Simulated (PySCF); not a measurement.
**Charges calculation, with input and output: AlN**

AlN (F-43m, 2 atoms in the cell), computed with Kohn-Sham DFT of a periodic cell in Gaussian orbitals, LDA, pob-tzvp-rev2 (all-electron), no spin polarisation (PySCF 2.14.0).

The structure derives from a Materials Project entry.

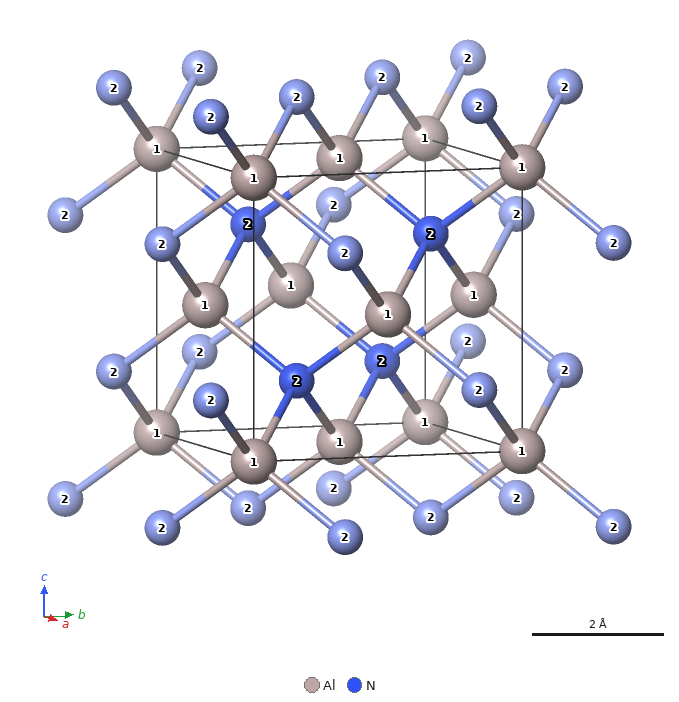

Figure 1. The structure as given in the input (ball-and-stick view of the cell 4 times as large as that of the calculation, set on its symmetry axes, seen slightly off an axis; neighbours outside the cell are drawn fainter; atoms are numbered from 1 in the order of the input). Near neighbours in the crystal (not all of them lie inside the picture): Al has 4 N at 1.89 Å; N has 4 Al at 1.89 Å.

Input file
```python
import json
import numpy as np
from pyscf.pbc import gto, scf, dft, df
from pyscf.pbc.tools import pyscf_ase
from ase.io import read

atoms = read('AlN.cif')
cell = pyscf_ase.cell_from_ase(atoms)
cell.basis = 'pob-tzvp-rev2'
cell.exp_to_discard = 0.1
cell.precision = 1e-08
cell.max_memory = 5880  # MB
cell.verbose = 4
cell.build()

res = {}
kpts = cell.make_kpts([2, 2, 2])
mf = dft.KRKS(cell, kpts, xc='LDA_X,LDA_C_PW')
mf = mf.density_fit()
mf.with_df._cderi_to_save = 'cderi.h5'
mf.with_df.build(j_only=False)
mf.conv_tol = 1e-07
mf.max_cycle = 60

mf.kernel()
res.update(converged=bool(mf.converged), e_tot=mf.e_tot, nelec=cell.nelectron, nao=cell.nao, mesh=list(map(int, cell.mesh)), a=cell.lattice_vectors().tolist(), coords=cell.atom_coords().tolist(),
           mo_energy=[np.real(x).tolist() for x in mf.mo_energy], mo_occ=[np.real(x).tolist() for x in mf.mo_occ])
res.update(kpts=cell.get_scaled_kpts(kpts).tolist())
res['parts'] = {k: float(np.real(v)) for k, v in mf.scf_summary.items() if np.isscalar(v)}
json.dump(res, open('results.json', 'w'))
if not mf.converged:
    raise SystemExit('SCF not converged')

print('levels (eV)')
for i, kp in enumerate(res['kpts'][:40]):
    print('k %7.4f %7.4f %7.4f  ' % tuple(kp), ' '.join('%.3f' % (x * 27.211386) for x in res['mo_energy'][i][:15]))

# Mulliken populations
dm, s = np.asarray(mf.make_rdm1()), np.asarray(mf.get_ovlp())
sites = cell.aoslice_by_atom()[:, 2:]
tot = np.einsum('kij,kji->i', dm, s).real / len(kpts)
res['mulliken'] = [cell.atom_charge(i) - tot[a0:a1].sum() for i, (a0, a1) in enumerate(sites)]
print('Mulliken charges', np.round(res['mulliken'], 5))
res['meta_lowdin'] = mf.mulliken_meta()[1].tolist()
res['done'] = True
json.dump(res, open('results.json', 'w'))
```

File AlN.cif
```
data_AlN
_cell_length_a 3.08863331
_cell_length_b 3.08863331
_cell_length_c 3.08863331
_cell_angle_alpha 60.00000000
_cell_angle_beta 60.00000000
_cell_angle_gamma 60.00000000
_space_group_name_H-M_alt 'P1'
_space_group_name_Hall 'P 1'
_space_group_IT_number 1
loop_
_space_group_symop_operation_xyz
'x,y,z'
loop_
_atom_site_label
_atom_site_type_symbol
_atom_site_symmetry_multiplicity
_atom_site_Wyckoff_symbol
_atom_site_fract_x
_atom_site_fract_y
_atom_site_fract_z
_atom_site_occupancy
Al1 Al 1 a 0.0000000000 0.0000000000 0.0000000000 1
N1 N 1 a 0.2500000000 0.2500000000 0.2500000000 1
```

Machine: 4 threads of Intel Xeon @ 2.50GHz (Skylake/Cascade Lake), 189 GiB of memory available, shared host.

Command:
```bash
OMP_NUM_THREADS=4 python -u run.py > log
```

The program's output
```
Discarded 0 diffused primitive functions, 0 contracted functions

PySCF version 2.14.0

[INPUT] verbose = 4
[INPUT] num. atoms = 2
[INPUT] num. electrons = 20
[INPUT] charge = 0
[INPUT] spin (= nelec alpha-beta = 2S) = 0
[INPUT] symmetry False subgroup None
[INPUT] Mole.unit = angstrom
[INPUT] Symbol           X                Y                Z      unit          X                Y                Z       unit  Magmom
[INPUT]  1 Al     0.000000000000   0.000000000000   0.000000000000 AA    0.000000000000   0.000000000000   0.000000000000 Bohr   0.0
[INPUT]  2 N      1.544316655000   0.891611636478   0.630464634339 AA    2.918335527554   1.684901802419   1.191405490124 Bohr   0.0

nuclear repulsion = -69.3851911601858
number of shells = 18
number of NR pGTOs = 76
number of NR cGTOs = 40
basis = pob-tzvp-rev2
ecp = {}
lattice vectors  a1 [5.836671055, 0.000000000, 0.000000000]
                 a2 [2.918335528, 5.054705407, 0.000000000]
                 a3 [2.918335528, 1.684901802, 4.765621960]
dimension = 3
low_dim_ft_type = None
Cell volume = 140.598
exp_to_discard = 0.1
rcut = 19.91014752371438 (nimgs = [5 5 5])
precision = 1e-08
pseudo = None
ke_cutoff = 2068454.2372948583
    = [3781 3781 3781] mesh (54053028541 PWs)

******** <class 'pyscf.pbc.df.df.GDF'> ********
auxbasis = None
exp_to_discard = 0.1
len(kpts) = 8
ETB for Al: l = 0, exps = 0.29881874 * 2^n , n = 0..15
ETB for Al: l = 1, exps = 0.3309659824829561 * 2^n , n = 0..13
ETB for Al: l = 2, exps = 0.36657166 * 2^n , n = 0..11
ETB for Al: l = 3, exps = 0.6509580849216453 * 2^n , n = 0..5
ETB for Al: l = 4, exps = 1.1559716 * 2^n , n = 0..0
ETB for N: l = 0, exps = 0.53559944 * 2^n , n = 0..13
ETB for N: l = 1, exps = 0.3973140506323833 * 2^n , n = 0..10
ETB for N: l = 2, exps = 0.2947323 * 2^n , n = 0..8
ETB for N: l = 3, exps = 0.46144555131787107 * 2^n , n = 0..4
ETB for N: l = 4, exps = 0.72245898 * 2^n , n = 0..0

WARN: Even tempered Gaussians are generated as DF auxbasis for  Al N

Drop 0 primitive fitting functions
make aux basis, num shells = 89, num cGTOs = 305
auxcell.rcut 12.513415830969004

******** <class 'pyscf.pbc.df.rsdf_builder._RSGDFBuilder'> ********
mesh = [7 7 7] (343 PWs)
ke_cutoff = 5.214849925588367
omega = 0.28204596338168025
exclude_d_aux = True
exclude_dd_block = True
j2c_eig_always = False
has_long_range = True

******** <class 'pyscf.pbc.dft.krks.KRKS'> ********
method = KRKS
initial guess = minao
damping factor = 0
level_shift factor = 0
DIIS = <class 'pyscf.scf.diis.CDIIS'>
diis_start_cycle = 1
diis_space = 8
diis_damp = 0
SCF conv_tol = 1e-07
SCF conv_tol_grad = None
SCF max_cycles = 60
direct_scf = True
direct_scf_tol = 1e-13

******** PBC SCF flags ********
N kpts = 8
Exchange divergence treatment (exxdiv) = ewald
    madelung (= occupied orbital energy shift) = 0.27772569610318915
    Total energy shift due to Ewald probe charge = -1/2 * Nelec*madelung = -2.77725696103
DF object = <pyscf.pbc.df.df.GDF object>
XC functionals = LDA_X,LDA_C_PW
small_rho_cutoff = 0
radial grids:
    Treutler-Ahlrichs [JCP 102, 346 (1995); DOI:10.1063/1.469408] (M4) radial grids

becke partition: Becke, JCP 88, 2547 (1988); DOI:10.1063/1.454033
pruning grids: <function nwchem_prune>
grids dens level: 3
symmetrized grids: False
atomic radii adjust function: <function treutler_atomic_radii_adjust>
Set gradient conv threshold to 0.000316228

******** <class 'pyscf.pbc.df.rsdf_builder._RSNucBuilder'> ********
mesh = [11 11 11] (1331 PWs)
ke_cutoff = 14.485694237745461
omega = 0.47986080786714524
exclude_d_aux = False
exclude_dd_block = True
j2c_eig_always = False
has_long_range = True
tot grids = 31780
cell vol = 140.59849  sum(weights) = 140.583244
nelec by numeric integration = 20.00001724512606
init E= -297.079975981636
  HOMO = 0.248722328431  LUMO = 0.443178137709  gap/eV = 5.29141
nelec by numeric integration = 19.999954435710116
cycle= 1 E= -295.784082227824  delta_E=  1.3  |g|= 1.84  |ddm|= 11.1
  HOMO = 0.423367993447  LUMO = 0.443628532906  gap/eV = 0.55132
nelec by numeric integration = 19.9999619704732
cycle= 2 E= -295.686026644191  delta_E= 0.0981  |g|= 2.65  |ddm|= 3.69
  HOMO = 0.319074011294  LUMO = 0.442775894657  gap/eV = 3.36610
nelec by numeric integration = 19.999957593440826
cycle= 3 E= -295.852355055559  delta_E= -0.166  |g|= 0.209  |ddm|= 2.39
  HOMO = 0.326616167966  LUMO = 0.442095474921  gap/eV = 3.14235
nelec by numeric integration = 19.999957011247844
cycle= 4 E= -295.853074849515  delta_E= -0.00072  |g|= 0.0381  |ddm|= 0.171
  HOMO = 0.3250079115  LUMO = 0.44158911279  gap/eV = 3.17234
nelec by numeric integration = 19.999957333779854
cycle= 5 E= -295.853100914797  delta_E= -2.61e-05  |g|= 0.000655  |ddm|= 0.0261
  HOMO = 0.32498289426  LUMO = 0.441548657463  gap/eV = 3.17192
nelec by numeric integration = 19.999957331576972
cycle= 6 E= -295.853100918936  delta_E= -4.14e-09  |g|= 0.000103  |ddm|= 0.000614
  HOMO = 0.324978806146  LUMO = 0.441547930356  gap/eV = 3.17201
```

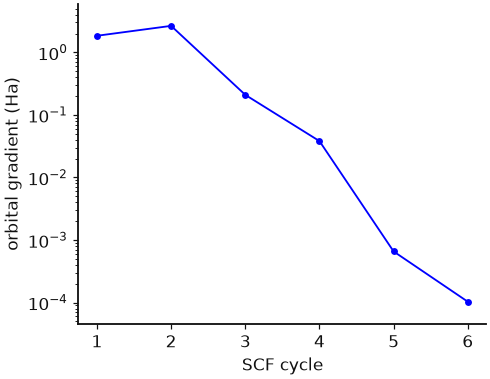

Figure 2. Convergence of the self-consistent field: orbital gradient against the SCF cycle. The residual falls almost steadily, with no more than small rises.

```
nelec by numeric integration = 19.99995733289142
Extra cycle  E= -295.853100919136  delta_E= -2e-10  |g|= 7.7e-05  |ddm|= 0.000292
converged SCF energy = -295.853100919136
levels (eV)
k  0.0000  0.0000  0.0000   -1483.422 -360.394 -90.704 -53.531 -53.531 -53.531 -6.155 8.843 8.843 8.843 12.865 20.707 20.707 20.708 27.136
k  0.0000  0.0000  0.5000   -1483.422 -360.395 -90.717 -53.542 -53.533 -53.533 -3.915 2.586 8.321 8.321 15.775 19.279 19.696 19.697 29.967
k  0.0000  0.5000  0.0000   -1483.422 -360.395 -90.717 -53.542 -53.533 -53.533 -3.915 2.586 8.321 8.321 15.775 19.279 19.698 19.698 29.968
k  0.0000  0.5000  0.5000   -1483.423 -360.392 -90.737 -53.542 -53.535 -53.535 -3.214 3.619 6.910 6.911 12.016 16.834 22.552 24.193 24.194
k  0.5000 -0.0000  0.0000   -1483.422 -360.395 -90.717 -53.542 -53.533 -53.533 -3.915 2.586 8.321 8.321 15.775 19.279 19.697 19.698 29.967
k  0.5000 -0.0000  0.5000   -1483.423 -360.392 -90.737 -53.542 -53.535 -53.535 -3.214 3.620 6.910 6.911 12.015 16.833 22.553 24.191 24.194
k  0.5000  0.5000  0.0000   -1483.423 -360.392 -90.737 -53.542 -53.535 -53.535 -3.214 3.620 6.910 6.911 12.015 16.833 22.553 24.191 24.194
k  0.5000  0.5000  0.5000   -1483.422 -360.395 -90.717 -53.542 -53.533 -53.533 -3.915 2.586 8.321 8.321 15.775 19.279 19.697 19.698 29.967
Mulliken charges [ 1.35354 -1.35354]
 ** Mulliken pop on meta-lowdin orthogonal AOs **
 ** Mulliken pop  **
pop of  0 Al 1s           1.99997
pop of  0 Al 2s           1.99852
pop of  0 Al 3s           0.79100
pop of  0 Al 4s           0.00219
pop of  0 Al 5s           0.00011
pop of  0 Al 2px          1.99956
pop of  0 Al 2py          1.99956
pop of  0 Al 2pz          1.99956
pop of  0 Al 3px          0.47675
pop of  0 Al 3py          0.47672
pop of  0 Al 3pz          0.47680
pop of  0 Al 4px          0.00494
pop of  0 Al 4py          0.00494
pop of  0 Al 4pz          0.00494
pop of  0 Al 5px          0.00005
pop of  0 Al 5py          0.00005
pop of  0 Al 5pz          0.00005
pop of  0 Al 3dxy         0.00803
pop of  0 Al 3dyz         0.00676
pop of  0 Al 3dz^2        0.00930
pop of  0 Al 3dxz         0.00676
pop of  0 Al 3dx2-y2      0.00803
pop of  1 N 1s            1.99975
pop of  1 N 2s            1.29473
pop of  1 N 3s            0.00033
pop of  1 N 4s            0.00025
pop of  1 N 2px           1.46250
pop of  1 N 2py           1.46244
pop of  1 N 2pz           1.46248
pop of  1 N 3px           0.00867
pop of  1 N 3py           0.00867
pop of  1 N 3pz           0.00867
pop of  1 N 4px           0.00272
pop of  1 N 4py           0.00272
pop of  1 N 4pz           0.00272
pop of  1 N 3dxy          0.00167
pop of  1 N 3dyz          0.00204
pop of  1 N 3dz^2         0.00131
pop of  1 N 3dxz          0.00204
pop of  1 N 3dx2-y2       0.00168
 ** Mulliken atomic charges  **
charge of    0Al =      0.72539
charge of    1N =     -0.72539
```

Key numbers

- outcome: converged
- space group (tolerance 0.01 Å): F-43m (216)
- electrons in bands: 20
- free energy: −8050.5730 eV
- total energy: −8050.5730 eV
- Fermi energy of the self-consistent step: 8.843 eV
- gap on the k-point mesh: 3.17 eV
- wall time: 49 s (CPU time 2.5 min)
- peak memory: 0.43 GiB

Remarks

Notes on the run: Even tempered Gaussians are generated as DF auxbasis for  Al N. Points of doubt noted for this run: coarse mesh. The k-point mesh may be coarse for a cell of this size, so the results may not be converged.
